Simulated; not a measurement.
What is the Fermi surface of ThP in space group Fm-3m?

Input file:

```yaml
crystal:
  lattice:
    - [0.0, 2.912, 2.912]
    - [2.912, 0.0, 2.912]
    - [2.912, 2.912, 0.0]
  atoms:
    - { symbol: Th, position: [0.5, 0.5, 0.5] }
    - { symbol: P, position: [0.0, 0.0, 0.0] }
basis:
  ecutwfc: 500
kpoints:
  mp_grid: { grid: [12, 12, 12] }
hamiltonian:
  xc: r2scan
scf:
  occupations: { method: gaussian, width: 0.05 }
output:
  forces: true
  eigenvalues: true
  eigenstates:
    nscf_kmesh: { grid: [34, 34, 34] }
    top_band: c6
    de_dk: true
    localisation: true
  stress: true
checkpoint:
  write: ck
  compress: false
  write_wavefunctions: false
  write_every: 100000
```

Command:

```sh
dft run input.yaml --threads 1 --pin off --max-ram 3072MiB --backend cpu --events-out ev --progress --plain --runs-dir out
```

The program printed:

```
Warning: RAYON_NUM_THREADS=1 ignored (pool sized by the plan → 1); use --threads N
band count auto-derived: 15 (N_el = 17.0; filled up to band 9; 13 without output.topological_invariants, output.pair_interaction, output.eigenstates.de_dk, output.active_space.bands or, under a hybrid functional, output.transmission)
Engine: dft, aarch64-unknown-linux-gnu
Pseudopotentials: kind: paw
Pseudopotential: Th, paw, valence charge 12, recommended cutoff 500 eV (meta_gga), Th.paw
Pseudopotential: P, paw, valence charge 5, recommended cutoff 500 eV (meta_gga), P.paw
Functional definition: r2SCAN
  parameter k0 = 0.174
  parameter k1 = 0.065
  parameter a1 = 4.9479
  exchange = r2scan_x(k0 = k0, k1 = k1, a1 = a1)
  correlation = r2scan_c
Crystal: 2 atoms, lattice volume = 49.386 Å³
Basis set: ecut = 500 eV, 1243 PW (Γ), exchange–correlation on 128×128×128 points (64 copies of the dense FFT grid, shifted against one another)
Bands: 15, of which v1, the nominal top of the filled ones, is band 9 counted from 1 (8 counted from 0)
Symmetry: 48 space group operations
Space group: Fm-3m (ITA 225), of the structure as read, at distance tolerance 3.7e-5 Å
k-points: 72 of 1728
Non-local potential: Th, projectors of the file, l = 0: 3, l = 1: 2, l = 2: 2, l = 3: 3
Non-local potential: P, projectors of the file, l = 0: 2, l = 1: 2, l = 2: 2
PAW form: soft (Blöchl's): semilocal exchange-correlation on the pseudo side does not see the compensation charge
PAW frozen core: Th, regenerated for the run's functional (the file was generated under x = pbe(κ = 0.804, μ = 0.2195149727645171), c = pbe(β = 0.06672455060314922))
PAW frozen core: P, regenerated for the run's functional (the file was generated under x = pbe(κ = 0.804, μ = 0.2195149727645171), c = pbe(β = 0.06672455060314922))
PAW one-centre angular grid: Th, 974 points (default); XC on 160 Gauss nodes
PAW one-centre angular grid: P, 302 points (default); XC on 160 Gauss nodes
Initial density: superposition of atomic densities (neutral atoms: chi_scale 0, normalization atom), corrected by the library's trained network
Initial wavefunctions: pseudopotential atomic-orbital guess
Functional: x = r2scan, c = r2scan; τ floored in thin density (d = 2e-4 eV/Å³)
SCF iter   1: F=—  HF=-14007.146685 eV  |F-HF|=—  |Δ(HF+E_count)|=         —  Δρ=7.26e-3  dr2=4.63e-2  dr2_τ=1.44e-2  ethr=1.77e-3  ⟨swp⟩=6.0  Hψ=6159  notcnv=0
SCF iter   2: F=—  HF=-14007.198205 eV  |F-HF|=—  |Δ(HF+E_count)|=   5.15e-2  Δρ=4.17e-3  dr2=1.50e-2  dr2_τ=4.56e-4  ethr=2.73e-4  ⟨swp⟩=2.7  Hψ=2520  notcnv=0  defer=127
SCF iter   3: F=—  HF=-14007.195873 eV  |F-HF|=—  |Δ(HF+E_count)|=   2.33e-3  Δρ=7.64e-4  dr2=1.98e-4  dr2_τ=4.24e-5  ethr=8.84e-5  ⟨swp⟩=2.9  Hψ=1889  notcnv=0  defer=127
SCF iter   4: F=—  HF=-14007.196065 eV  |F-HF|=—  |Δ(HF+E_count)|=   1.92e-4  Δρ=3.22e-4  dr2=5.85e-5  dr2_τ=1.97e-6  ethr=1.17e-6  ⟨swp⟩=2.5  Hψ=1637  notcnv=0  defer=127
SCF iter   5: F=—  HF=-14007.196091 eV  |F-HF|=—  |Δ(HF+E_count)|=   2.57e-5  Δρ=8.04e-5  dr2=3.96e-6  dr2_τ=6.15e-8  ethr=3.44e-7  ⟨swp⟩=2.0  Hψ=1272  notcnv=0  defer=127
SCF iter   6: F=—  HF=-14007.196094 eV  |F-HF|=—  |Δ(HF+E_count)|=   3.42e-6  Δρ=2.31e-5  dr2=4.41e-7  dr2_τ=8.69e-9  ethr=2.33e-8  ⟨swp⟩=2.6  Hψ=1554  notcnv=0  defer=127
SCF iter   7: F=—  HF=-14007.196095 eV  |F-HF|=—  |Δ(HF+E_count)|=   1.04e-6  Δρ=5.48e-6  dr2=1.66e-8  dr2_τ=1.01e-9  ethr=2.59e-9  ⟨swp⟩=2.0  Hψ=1373  notcnv=0  defer=127
SCF iter   8: F=—  HF=-14007.196095 eV  |F-HF|=—  |Δ(HF+E_count)|=   4.84e-8  Δρ=2.03e-6  dr2=2.97e-9  dr2_τ=3.93e-11  ethr=9.78e-11  ⟨swp⟩=2.4  Hψ=1611  notcnv=0  defer=127
SCF iter   9: F=—  HF=-14007.196095 eV  |F-HF|=—  |Δ(HF+E_count)|=  4.44e-10  Δρ=3.76e-7  dr2=8.56e-11  dr2_τ=2.42e-12  ethr=1.75e-11  ⟨swp⟩=2.0  Hψ=1285  notcnv=0  defer=127
SCF iter  10: F=-14007.196095 eV  HF=-14007.196095 eV  |F-HF|=1.82e-12  |Δ(HF+E_count)|=  3.27e-11  Δρ=3.68e-8  dr2=1.06e-12  dr2_τ=2.16e-14  ethr=1.00e-12  ⟨swp⟩=12.7  Hψ=6955  notcnv=0
SCF 1 converged in 10 iterations: F = -14007.196095 eV  dr2 = 1.06e-12
  greatest PAW one-centre occupation: 0.972 electrons in one spin orbital (limit 2), on the Th atom at site 0 (counted from 0), in its partial waves of l = 0
NSCF: frozen V_eff on 1059 k-points
SCF converged after 10 iterations
Free energy (F): -14007.196095 eV
Harris-Foulkes:  -14007.196095 eV  (|F-HF|=1.82e-12)
Internal energy: -14007.194776 eV  (E = F + TS)
E sigma→0 (E₀):  -14007.195436 eV
Entropy (-TS):   -0.001319 eV (-0.660 meV/atom)
Fermi energy:    13.455171 eV
--- Per-component energies (eV) ---
  E_band       = -5.817180
  E_kinetic    = 297.232290
  E_local      = -389.214652  (includes V_loc(G=0)·N_el)
  E_nonlocal   = 189.839055
  E_hartree    = 98.095514
  E_xc         = -432.826383
  E_vxc        = -262.186886  (∫ρ·V_xc dr)
  E_paw        = -12650.832768  (= ΣΔE_a)
  E_vpaw       = -50.223088  (= ΣTr[D̂ρ^β])
  E_aug_tail   = 0.000000  (compensation charges beyond the density's cutoff)
  E_vtau       = 12.545067  (kinetic-family band-sum trace: ∫τ·v_τ [+ j·A + Jᵃ·Aᵃ] dr)
  E_ewald      = -1119.544790
  E_core_change = 0.056957  (= ΣΔE_core)
  E_smearing   = -0.001319  (= −TS)
  E_closure    = 0.000000  (closes the sum)
  Σ components = -14007.196095   (vs F -14007.196095, Δ=0.00e0)
--- Forces (eV/Å), atoms counted from 1 ---
  atom   1  Th     0.00000000    -0.00000000     0.00000000
  atom   2  P     -0.00000000     0.00000000    -0.00000000
  max |Σ_I F_I| component: 1.07e-29 eV/Å
--- Stress (GPa, compression-positive) ---
        2.753232      -0.000000       0.000000
        0.000000       2.753232      -0.000000
       -0.000000       0.000000       2.753232
  P = ⅓ Tr σ = 2.7532 GPa (27.532 kbar)
--- Band table (eV; the first three rows and the last of 72) ---
  k-point 0: bands = ["-27.3759", "-4.6793", "-4.6793", "-4.6793", "1.6439", "11.4504", "11.4504", "11.4504", "13.5973", "13.5973", "13.5973", "14.6785", "14.6785", "14.8009", "16.4330"]
  k-point 1: bands = ["-27.3727", "-4.7711", "-4.6847", "-4.6847", "1.7998", "11.1129", "11.2366", "11.2366", "13.5234", "13.7036", "13.7036", "14.8877", "14.8877", "15.0476", "16.4359"]
  k-point 2: bands = ["-27.3639", "-5.0051", "-4.6993", "-4.6993", "2.2186", "10.3459", "10.7734", "10.7734", "13.4715", "13.9863", "13.9863", "15.3032", "15.3032", "15.4986", "16.4436"]
  k-point 71: bands = ["-27.3124", "-5.2559", "-5.2559", "-5.1013", "2.8490", "9.4804", "10.9060", "10.9060", "14.0343", "14.0343", "15.7637", "15.7637", "15.8424", "16.1458", "16.1926"]
--- Fermi surface from the table of eigenstates, both spin states counted (twice the sheets' area in a run without spin) ---
  How far the three rows differ hints at the mesh's error and does not bound it.
  reading                E - E_F (eV)   area (Å⁻²)  resistivity times mean free path along x, y, z (Ω·m²), under one mean free path over the surface
  by tetrahedra               -0.0339       27.810  1.0993e-15  1.0993e-15  1.0993e-15
  by the states' slopes       -0.0320       27.125  1.1271e-15  1.1271e-15  1.1271e-15
  on every second point       -0.0360       27.431  1.1145e-15  1.1145e-15  1.1145e-15
```

These are results of DFT r2SCAN, scalar-relativistic, plane waves, PAW; levels and slopes on a dense k mesh at the converged density, not measurements. No spin polarisation. k mesh for the levels: 34×34×34. Cell and positions as given, without relaxation.

One band crosses the Fermi level; this is a three-dimensional metal. The density of states at the Fermi level is 1.3 states/eV per primitive cell. The intraband plasma frequency is 5.7 eV in all directions.

Band 9: a sheet that is open in all directions, neither an electron nor a hole pocket (the band is filled at X and empty at Γ and L); mean Fermi speed 6.2 × 10⁵ m/s; weight Th (63 %) and P (37 %).
Weights are shares of the states' density in the atoms' Voronoi cells.
The shape of the surface of band 9 changes its kind within 0.06 eV of this level, so small parts may appear, vanish, join or separate.

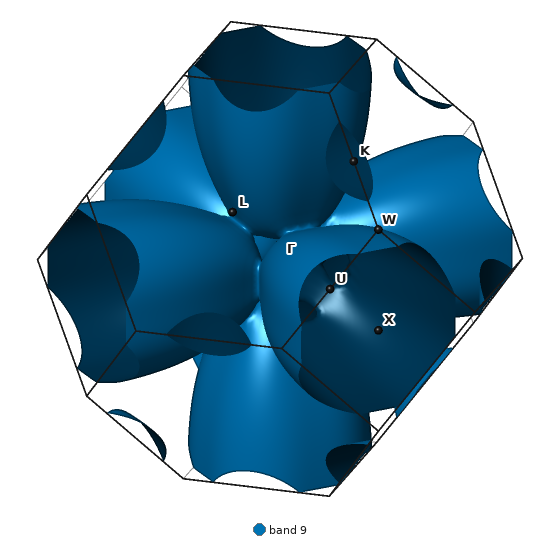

One band crosses. The brighter face of a sheet looks towards empty states.

Spin-orbit coupling is left out; with Th it can split, shift or remove sheets. Necks and pockets thinner than about two mesh steps aren't resolved, so separate pockets may in truth be joined.

Cost: 73 s on 1 thread of Arm Neoverse V1, with other jobs on the host, peak memory 0.81 GiB.
